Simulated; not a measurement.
Consider Li (slab).

Input file:

```
crystal:
  lattice:
    - [6.6501031496, 0.0, 0.0]
    - [0.0, 6.6501031496, 0.0]
    - [0.0, 0.0, 25.4526773622]
  atoms:
    - { symbol: Li, position: [0.25, 0.75, 0.3143087812] }
    - { symbol: Li, position: [0.25, 0.25, 0.3143087812] }
    - { symbol: Li, position: [0.75, 0.75, 0.3143087812] }
    - { symbol: Li, position: [0.75, 0.25, 0.3143087812] }
    - { symbol: Li, position: [0.5, 0.5, 0.379627088] }
    - { symbol: Li, position: [0.5, 0.0, 0.379627088] }
    - { symbol: Li, position: [0.0, 0.5, 0.379627088] }
    - { symbol: Li, position: [0.0, 0.0, 0.379627088] }
    - { symbol: Li, position: [0.7491147473, 0.250139158, 0.44900114] }
    - { symbol: Li, position: [0.7483757705, 0.7495142004, 0.4491859229] }
    - { symbol: Li, position: [0.2496761936, 0.2481838232, 0.4491599691] }
    - { symbol: Li, position: [0.2511104892, 0.7520029157, 0.4494585079] }
    - { symbol: Li, position: [0.0013167993, 2.83085e-05, 0.5228605512] }
    - { symbol: Li, position: [-0.000215863, 0.5035330676, 0.521335373] }
    - { symbol: Li, position: [0.4998997082, -0.0049311676, 0.5232976187] }
    - { symbol: Li, position: [0.4958372309, 0.5013593751, 0.5228287247] }
basis:
  ecutwfc: 420
kpoints:
  mp_grid: { grid: [3, 3, 1] }
hamiltonian:
  xc: pbe
  dispersion: d3bj
scf:
  occupations: { method: gaussian, width: 0.1 }
output:
  forces: true
  eigenvalues: true
  write_density: true
  volumetric_format: npy
efield:
  axis: 3
  dipole_correction: true
  ramp_width: 0.04
```

Run with:

```sh
dft run input.yaml --threads 2 --pin off --max-ram 6144MiB --backend cpu --events-out ev --progress --plain --runs-dir out
```

The calculation used DFT PBE+D3(BJ), scalar-relativistic, plane waves, PAW.

> What can the converged valence pseudo-density tell about the bonding?

Li–Li (2.88 Å): ρ is about 0.06 e/Å³ halfway.
Li–Li (2.94 Å): ρ at the midpoint is about 0.05 e/Å³.
Li–Li (2.95 Å): ρ at the midpoint is about 0.05 e/Å³.
Li–Li (3.02 Å): ρ at the midpoint is about 0.05 e/Å³.

> Does the calculation make it a metal, or give it a gap?

It has no gap at the Fermi level in this calculation.

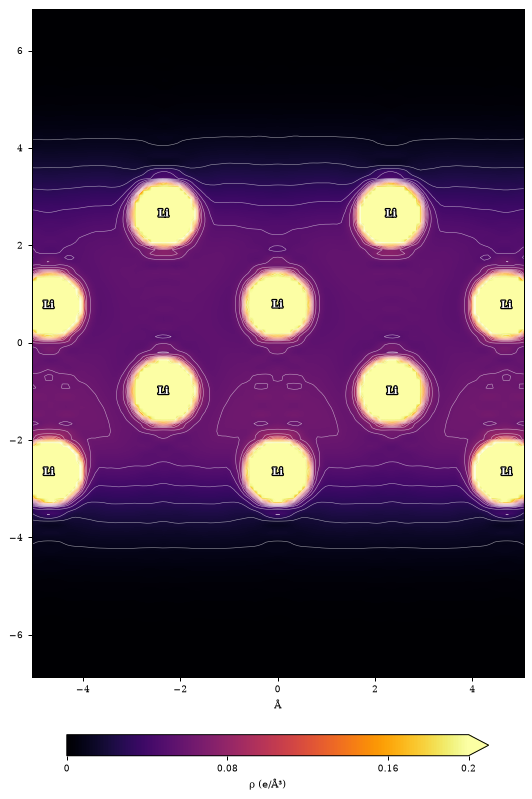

Computed valence pseudo-density on the (110) plane of the calculation cell, a cut from vacuum to vacuum. 

In a PAW calculation such maps are meaningful between the atoms, not at the nuclei.

The PBE+D3(BJ) single point behind this (16 atoms in its input) took 15 s of wall time on 2 threads of Arm Neoverse V1, with a peak memory of 0.9 GiB. The host was shared, so the time is rough. The program was a development build.
